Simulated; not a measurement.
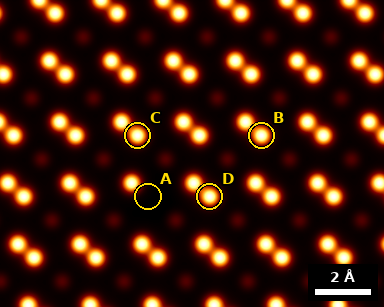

HAADF-like image of Ti₂O (P-3m1, No. 164) along [121]. The image is simulated as a sum over atoms of Z^1.8, blurred by a 0.50 Å probe (no channelling). The probe carries 25 % of its weight in a tail 2.5 times as wide.

The sample is 1 repeat (6.9 Å) thick. One point defect was put into the perfect crystal, without relaxing the atoms around it. Brightness is counted from the darkest point of the image. Host structure: a calculation's starting geometry.

Question: Which ringed column holds the defect, and does it scatter more or less than its equals?

Answer: A; it scatters less. The column holds 1 atom (Ti) through the sample, and one Ti atom is missing, so its peak vanishes.

The run behind this (3 atoms in its input) took 12 s (wall time) on 2 threads (processor not recorded). The program was a development build.
